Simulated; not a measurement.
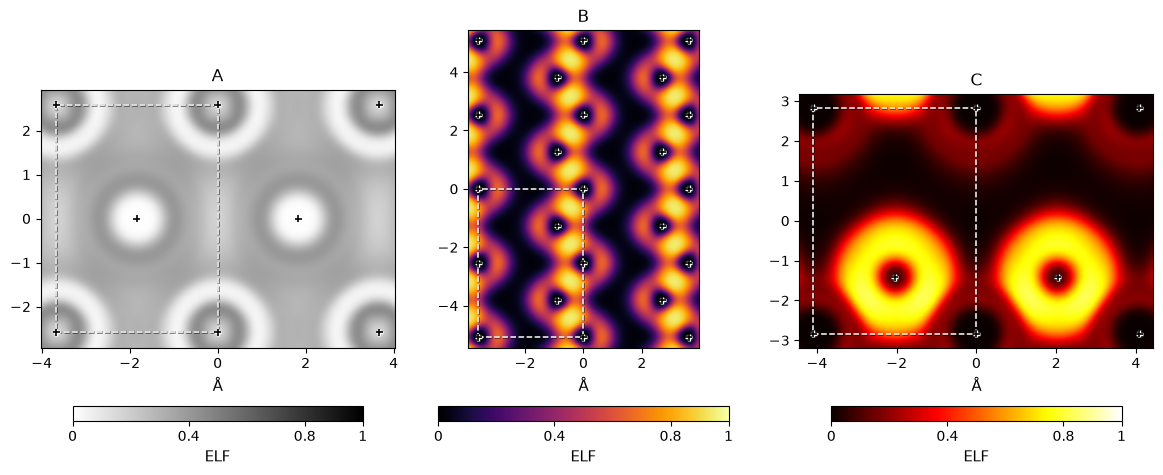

The ELF of 3 systems, each on a plane through atoms (crosses mark nuclei in the plane).

Computed with DFT, LDA, PAW with the program's default frozen-core files, scalar-relativistic.

System 1: C, the (110) plane of the conventional cell. Space group Fd-3m; computed pressure about −23 GPa in this cell.

```xyz
8
Lattice="3.5963 0.0000 0.0000 0.0000 3.5963 0.0000 0.0000 0.0000 3.5963" Properties=species:S:1:pos:R:3 pbc="T T T"
C     0.0000    0.0000    0.0000
C     1.7981    1.7981    0.0000
C     1.7981    0.0000    1.7981
C     0.0000    1.7981    1.7981
C     0.8991    0.8991    0.8991
C     2.6972    2.6972    0.8991
C     2.6972    0.8991    2.6972
C     0.8991    2.6972    2.6972
```

System 2: MgTl, the (011) plane of the conventional cell. Space group P4/mmm; changed on purpose from its base cell (equal xx and yy strain of +1 %, PAW files); computed pressure about −3 GPa in this cell; computed without spin polarisation.

System 3: ZnSe, the (010) plane of the conventional cell. Space group I-4m2; changed on purpose from its base cell (equal xx and yy strain of +2 %, PAW files); computed pressure about −5 GPa in this cell.

```
Zn Se
1.0
     2.89048   -2.89048    0.00000
     2.89048    2.89048    0.00000
     0.00000    0.00000    5.66760
Zn Se
2 2
Direct
  0.00000 0.00000 0.00000
  0.50000 0.50000 0.50000
  0.50000 0.00000 0.25000
  0.00000 0.50000 0.75000
```

Which map belongs to which system?

Panel A is system 2, MgTl: the plane holds Mg and Tl. Mg–Tl (3.17 Å): the ELF is about 0.35 at the midpoint. Panel B is system 1, C: the plane holds C. C–C (1.56 Å): the ELF peaks at about 0.95 between the atoms: a shared electron pair. Panel C is system 3, ZnSe: the plane holds Zn and Se. Zn–Se (2.49 Å): the ELF is about 0.60 at the midpoint.

Time and hardware: 3 timed runs behind this (inputs of 2 atoms) took 2.1 to 8.6 s of wall time each, on one thread of Arm Neoverse V1 or Arm Neoverse V2. Launch command: `dft run input.yaml --threads 1 --pin off --max-ram 3072MiB --backend cpu --events-out ev --progress --plain --runs-dir out`. The hosts were shared, and the program was a development build.
